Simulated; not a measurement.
Geometry relaxation of GaAs (part 3 of 3)

GaAs (slab, 16 atoms in the cell); DFT PBE+D3(BJ), scalar-relativistic, plane waves, PAW, no spin polarisation; cutoff 420 eV, 2×2×1 k-mesh, Gaussian smearing of 0.05 eV. The structure derives from an entry of the Crystallography Open Database. The input holds or restrains some coordinates. It belongs to a series of runs on one base structure; here: clean slab, lower planes held.

Geometry of the input (Å; fractional positions):
```
8.0267  0.0000  0.0000
-4.0134  6.9513  0.0000
0.0000  0.0000  20.0961
As 0.5000  0.0000  0.3981
As 0.5000  0.5000  0.3981
As 0.0000  0.0000  0.3981
As 0.0000  0.5000  0.3981
Ga 0.1667  0.8333  0.4389
Ga 0.1667  0.3333  0.4389
Ga 0.6667  0.8333  0.4389
Ga 0.6667  0.3333  0.4389
As 0.6667  0.8333  0.5611
As 0.6667  0.3333  0.5611
As 0.1667  0.8333  0.5611
As 0.1667  0.3333  0.5611
Ga 0.3333  0.6667  0.6019
Ga 0.3333  0.1667  0.6019
Ga 0.8333  0.6667  0.6019
Ga 0.8333  0.1667  0.6019
```

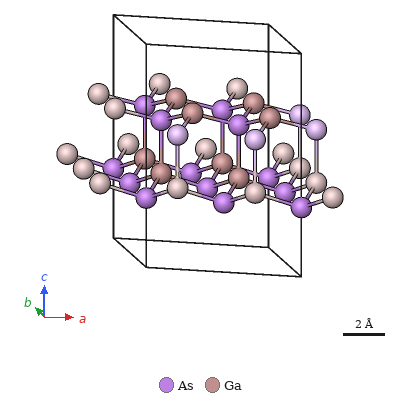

**Figure 1.** The geometry at step 3 of the log (ball-and-stick view of the cell of the calculation, with the vacuum cut short, seen slightly off an axis; neighbours outside the cell are drawn fainter).

What the program printed, continued
```
--- Forces (eV/Å), atoms counted from 1 ---
  atom   1  As     0.00000000     0.00000000     0.24825651
  atom   2  As     0.00000000     0.00000000     0.24825651
  atom   3  As     0.00000000     0.00000000     0.24825651
  atom   4  As     0.00000000     0.00000000     0.24825651
  atom   5  Ga     0.00000000     0.00000000    -0.22543017
  atom   6  Ga     0.00000000     0.00000000    -0.22543017
  atom   7  Ga     0.00000000     0.00000000    -0.22543017
  atom   8  Ga     0.00000000     0.00000000    -0.22543017
  atom   9  As    -0.00000000    -0.00000000    -0.00479620
  atom  10  As    -0.00000000    -0.00000000    -0.00479620
  atom  11  As    -0.00000000    -0.00000000    -0.00479620
  atom  12  As    -0.00000000    -0.00000000    -0.00479620
  atom  13  Ga     0.00000000     0.00000000    -0.01801504
  atom  14  Ga     0.00000000     0.00000000    -0.01801504
  atom  15  Ga     0.00000000     0.00000000    -0.01801504
  atom  16  Ga     0.00000000     0.00000000    -0.01801504
  max |Σ_I F_I| component: 6.03e-5 eV/Å
--- Band table (eV) ---
  k-point 0: bands = ["-36.2067", "-36.2067", "-36.2067", "-36.2063", "-36.2063", "-36.2051", "-36.2051", "-36.2051", "-36.2015", "-36.2007", "-36.2007", "-36.2007", "-36.1933", "-36.1933", "-36.1933", "-36.1929", "-36.1929", "-36.1928", "-36.1928", "-36.1928", "-34.8730", "-34.8730", "-34.8730", "-34.8729", "-34.8729", "-34.8716", "-34.8716", "-34.8716", "-34.8534", "-34.8534", "-34.8534", "-34.8530", "-34.8530", "-34.8530", "-34.8530", "-34.8530", "-34.8507", "-34.8499", "-34.8499", "-34.8499", "-16.0560", "-16.0430", "-16.0430", "-16.0430", "-15.9689", "-15.9689", "-15.9689", "-15.9512", "-15.9512", "-15.9444", "-15.9444", "-15.9444", "-15.9055", "-15.9055", "-15.9055", "-15.8922", "-15.8922", "-15.8601", "-15.8601", "-15.8601", "-14.8018", "-14.7872", "-14.7872", "-14.7872", "-14.7476", "-14.7476", "-14.7476", "-14.7159", "-14.7159", "-14.7151", "-14.7151", "-14.7151", "-14.6633", "-14.6633", "-14.6633", "-14.6495", "-14.6495", "-14.6208", "-14.6208", "-14.6208", "-13.0426", "-11.6062", "-11.6062", "-11.6062", "-11.3592", "-9.9729", "-9.9729", "-9.9729", "-7.6512", "-7.6512", "-7.6512", "-6.2857", "-6.2857", "-6.2857", "-5.3406", "-3.3274", "-3.3274", "-3.3274", "-2.9922", "-2.9922", "-2.9922", "-2.4180", "-1.8913", "-1.8913", "-1.5807", "-1.5807", "-1.5807", "-1.3571", "-1.3571", "-1.3571", "-0.2111", "-0.2076", "-0.2076", "0.3665", "0.3665", "0.3665", "0.8857", "0.8857", "0.8857", "0.9500", "1.8208", "1.9087", "1.9087", "1.9087", "2.8885", "2.8885", "2.8885", "3.2941", "3.3427", "3.3427", "4.4108", "4.5891", "4.5891", "4.9057", "5.0148"]
  k-point 1: bands = ["-36.2065", "-36.2065", "-36.2063", "-36.2063", "-36.2057", "-36.2057", "-36.2055", "-36.2055", "-36.2011", "-36.2011", "-36.2007", "-36.2007", "-36.1932", "-36.1932", "-36.1931", "-36.1931", "-36.1929", "-36.1929", "-36.1929", "-36.1929", "-34.8729", "-34.8729", "-34.8726", "-34.8726", "-34.8722", "-34.8722", "-34.8719", "-34.8719", "-34.8533", "-34.8533", "-34.8532", "-34.8532", "-34.8531", "-34.8531", "-34.8530", "-34.8530", "-34.8503", "-34.8503", "-34.8500", "-34.8500", "-16.0439", "-16.0439", "-16.0350", "-16.0350", "-15.9714", "-15.9714", "-15.9649", "-15.9649", "-15.9471", "-15.9471", "-15.9465", "-15.9465", "-15.9032", "-15.9032", "-15.8991", "-15.8991", "-15.8777", "-15.8777", "-15.8655", "-15.8655", "-14.7905", "-14.7905", "-14.7817", "-14.7817", "-14.7485", "-14.7485", "-14.7355", "-14.7355", "-14.7187", "-14.7187", "-14.7150", "-14.7150", "-14.6582", "-14.6582", "-14.6569", "-14.6569", "-14.6358", "-14.6358", "-14.6272", "-14.6272", "-12.4807", "-12.4807", "-11.6440", "-11.6440", "-10.8017", "-10.8017", "-9.9942", "-9.9942", "-7.3147", "-7.3147", "-5.9567", "-5.9567", "-5.8527", "-5.8527", "-4.7777", "-4.7777", "-4.4340", "-4.4340", "-3.1968", "-3.1968", "-2.9088", "-2.9088", "-2.8338", "-2.8338", "-2.7327", "-2.7327", "-1.3403", "-1.3403", "-1.0073", "-1.0073", "-0.7320", "-0.7320", "0.2366", "0.2366", "0.6844", "0.6844", "1.3725", "1.3725", "2.6478", "2.6478", "2.6593", "2.6593", "3.5825", "3.5825", "3.5892", "3.5892", "4.0741", "4.0741", "4.1272", "4.1272", "4.6192", "4.6192", "4.6558", "4.6558", "4.8485"]
--- Relaxed structure (5 steps of the walk, 5 accepted, 0 SCFs on fresh bases) ---
  F+E_penalty+E_count = -69115.80792614 eV   max|allowed force component| = 1.802e-2 eV/Å
  atoms:
    - { symbol: As, position: [0.5000000000000001, -4.047688110558697e-17, 0.39808690730000007] }
    - { symbol: As, position: [0.5000000000000001, 0.5, 0.39808690730000007] }
    - { symbol: As, position: [2.891205793186973e-17, -4.0476881105586976e-17, 0.39808690730000007] }
    - { symbol: As, position: [1.1102230246251565e-16, 0.49999999999999994, 0.39808690730000007] }
    - { symbol: Ga, position: [0.16666666666666674, 0.8333333333333336, 0.43885214440000003] }
    - { symbol: Ga, position: [0.16666666666666669, 0.3333333333333333, 0.43885214440000003] }
    - { symbol: Ga, position: [0.6666666666666667, 0.8333333333333335, 0.43885214440000003] }
    - { symbol: Ga, position: [0.6666666666666669, 0.3333333333333333, 0.43885214440000003] }
    - { symbol: As, position: [0.6666666666666667, 0.8333333333333335, 0.5732993103706744] }
    - { symbol: As, position: [0.6666666666666669, 0.3333333333333333, 0.5732993103706744] }
    - { symbol: As, position: [0.16666666666666674, 0.8333333333333336, 0.5732993103706744] }
    - { symbol: As, position: [0.16666666666666669, 0.3333333333333333, 0.5732993103706744] }
    - { symbol: Ga, position: [0.3333333333333335, 0.6666666666666666, 0.601593393806926] }
    - { symbol: Ga, position: [0.33333333333333354, 0.16666666666666666, 0.601593393806926] }
    - { symbol: Ga, position: [0.8333333333333333, 0.6666666666666667, 0.601593393806926] }
    - { symbol: Ga, position: [0.8333333333333334, 0.16666666666666666, 0.601593393806926] }
```

Trajectory as extended XYZ (Å, eV, eV/Å), 5 frames, from step=1 to step=5
```
16
Lattice="8.0267 0.0000 0.0000 -4.0134 6.9513 0.0000 0.0000 0.0000 20.0961" Properties=species:S:1:pos:R:3:forces:R:3 step=1 energy=-69115.36083
As    4.0134    0.0000    8.0000    0.0000   0.0000   0.2291
As    2.0067    3.4757    8.0000    0.0000   0.0000   0.2291
As    0.0000    0.0000    8.0000    0.0000   0.0000   0.2291
As   -2.0067    3.4757    8.0000    0.0000   0.0000   0.2291
Ga   -2.0067    5.7928    8.8192    0.0000   0.0000  -0.9836
Ga    0.0000    2.3171    8.8192    0.0000   0.0000  -0.9836
Ga    2.0067    5.7928    8.8192    0.0000   0.0000  -0.9836
Ga    4.0134    2.3171    8.8192    0.0000   0.0000  -0.9836
As    2.0067    5.7928   11.2769    0.0000   0.0000   1.2299
As    4.0134    2.3171   11.2769    0.0000   0.0000   1.2299
As   -2.0067    5.7928   11.2769    0.0000   0.0000   1.2299
As    0.0000    2.3171   11.2769    0.0000   0.0000   1.2299
Ga    0.0000    4.6342   12.0961    0.0000   0.0000  -0.4758
Ga    2.0067    1.1586   12.0961    0.0000   0.0000  -0.4758
Ga    4.0134    4.6342   12.0961    0.0000   0.0000  -0.4758
Ga    6.0200    1.1586   12.0961    0.0000   0.0000  -0.4758
16
Lattice="8.0267 0.0000 0.0000 -4.0134 6.9513 0.0000 0.0000 0.0000 20.0961" Properties=species:S:1:pos:R:3:forces:R:3 step=2 energy=-69115.70516
As    4.0134    0.0000    8.0000    0.0000   0.0000   0.3771
As    2.0067    3.4757    8.0000    0.0000   0.0000   0.3771
As    0.0000    0.0000    8.0000    0.0000   0.0000   0.3771
As   -2.0067    3.4757    8.0000    0.0000   0.0000   0.3771
Ga   -2.0067    5.7928    8.8192    0.0000   0.0000  -0.6870
Ga    0.0000    2.3171    8.8192    0.0000   0.0000  -0.6870
Ga    2.0067    5.7928    8.8192    0.0000   0.0000  -0.6870
Ga    4.0134    2.3171    8.8192    0.0000   0.0000  -0.6870
As    2.0067    5.7928   11.3813    0.0000   0.0000   0.4114
As    4.0134    2.3171   11.3813    0.0000   0.0000   0.4114
As   -2.0067    5.7928   11.3813    0.0000   0.0000   0.4114
As    0.0000    2.3171   11.3813    0.0000   0.0000   0.4114
Ga    0.0000    4.6342   12.0869    0.0000   0.0000  -0.1014
Ga    2.0067    1.1586   12.0869    0.0000   0.0000  -0.1014
Ga    4.0134    4.6342   12.0869    0.0000   0.0000  -0.1014
Ga    6.0200    1.1586   12.0869    0.0000   0.0000  -0.1014
16
Lattice="8.0267 0.0000 0.0000 -4.0134 6.9513 0.0000 0.0000 0.0000 20.0961" Properties=species:S:1:pos:R:3:forces:R:3 step=3 energy=-69115.77776
As    4.0134    0.0000    8.0000    0.0000   0.0000   0.4414
As    2.0067    3.4757    8.0000    0.0000   0.0000   0.4414
As    0.0000    0.0000    8.0000    0.0000   0.0000   0.4414
As   -2.0067    3.4757    8.0000    0.0000   0.0000   0.4414
Ga   -2.0067    5.7928    8.8192    0.0000   0.0000  -0.4784
Ga    0.0000    2.3171    8.8192    0.0000   0.0000  -0.4784
Ga    2.0067    5.7928    8.8192    0.0000   0.0000  -0.4784
Ga    4.0134    2.3171    8.8192    0.0000   0.0000  -0.4784
As    2.0067    5.7928   11.4745    0.0000   0.0000   0.1597
As    4.0134    2.3171   11.4745    0.0000   0.0000   0.1597
As   -2.0067    5.7928   11.4745    0.0000   0.0000   0.1597
As    0.0000    2.3171   11.4745    0.0000   0.0000   0.1597
Ga    0.0000    4.6342   12.1480    0.0000   0.0000  -0.1231
Ga    2.0067    1.1586   12.1480    0.0000   0.0000  -0.1231
Ga    4.0134    4.6342   12.1480    0.0000   0.0000  -0.1231
Ga    6.0200    1.1586   12.1480    0.0000   0.0000  -0.1231
16
Lattice="8.0267 0.0000 0.0000 -4.0134 6.9513 0.0000 0.0000 0.0000 20.0961" Properties=species:S:1:pos:R:3:forces:R:3 step=4 energy=-69115.80042
As    4.0134    0.0000    8.0000    0.0000   0.0000   0.3455
As    2.0067    3.4757    8.0000    0.0000   0.0000   0.3455
As    0.0000    0.0000    8.0000    0.0000   0.0000   0.3455
As   -2.0067    3.4757    8.0000    0.0000   0.0000   0.3455
Ga   -2.0067    5.7928    8.8192    0.0000   0.0000  -0.3178
Ga    0.0000    2.3171    8.8192    0.0000   0.0000  -0.3178
Ga    2.0067    5.7928    8.8192    0.0000   0.0000  -0.3178
Ga    4.0134    2.3171    8.8192    0.0000   0.0000  -0.3178
As    2.0067    5.7928   11.5143    0.0000   0.0000   0.0411
As    4.0134    2.3171   11.5143    0.0000   0.0000   0.0411
As   -2.0067    5.7928   11.5143    0.0000   0.0000   0.0411
As    0.0000    2.3171   11.5143    0.0000   0.0000   0.0411
Ga    0.0000    4.6342   12.1307    0.0000   0.0000  -0.0688
Ga    2.0067    1.1586   12.1307    0.0000   0.0000  -0.0688
Ga    4.0134    4.6342   12.1307    0.0000   0.0000  -0.0688
Ga    6.0200    1.1586   12.1307    0.0000   0.0000  -0.0688
16
Lattice="8.0267 0.0000 0.0000 -4.0134 6.9513 0.0000 0.0000 0.0000 20.0961" Properties=species:S:1:pos:R:3:forces:R:3 step=5 energy=-69115.80793
As    4.0134    0.0000    8.0000    0.0000   0.0000   0.2483
As    2.0067    3.4757    8.0000    0.0000   0.0000   0.2483
As    0.0000    0.0000    8.0000    0.0000   0.0000   0.2483
As   -2.0067    3.4757    8.0000    0.0000   0.0000   0.2483
Ga   -2.0067    5.7928    8.8192    0.0000   0.0000  -0.2254
Ga    0.0000    2.3171    8.8192    0.0000   0.0000  -0.2254
Ga    2.0067    5.7928    8.8192    0.0000   0.0000  -0.2254
Ga    4.0134    2.3171    8.8192    0.0000   0.0000  -0.2254
As    2.0067    5.7928   11.5211    0.0000   0.0000  -0.0048
As    4.0134    2.3171   11.5211    0.0000   0.0000  -0.0048
As   -2.0067    5.7928   11.5211    0.0000   0.0000  -0.0048
As    0.0000    2.3171   11.5211    0.0000   0.0000  -0.0048
Ga    0.0000    4.6342   12.0897    0.0000   0.0000  -0.0180
Ga    2.0067    1.1586   12.0897    0.0000   0.0000  -0.0180
Ga    4.0134    4.6342   12.0897    0.0000   0.0000  -0.0180
Ga    6.0200    1.1586   12.0897    0.0000   0.0000  -0.0180
```

Results in brief

```csv
quantity,value
outcome,converged under the restraints of the input
electrons treated,224
free energy,−69115.8079 eV
"work function, top face",3.26 eV
"work function, bottom face",5.37 eV
Fermi energy,−0.194 eV
gap on the k-point mesh,none (metallic)
final volume,1121.29 Å³
work function (upper face),3.26 eV
"largest force (length of the vector) at the end, held atoms and coordinates included",0.248 eV/Å
hardware,"4 threads of Intel Xeon (Sapphire Rapids), 32 GiB of memory available, shared host"
wall time,26 s (CPU time 95 s)
peak memory,1.9 GiB
```

Notes

Warnings of the run: the exchange-correlation potential is rough where the density is thin.
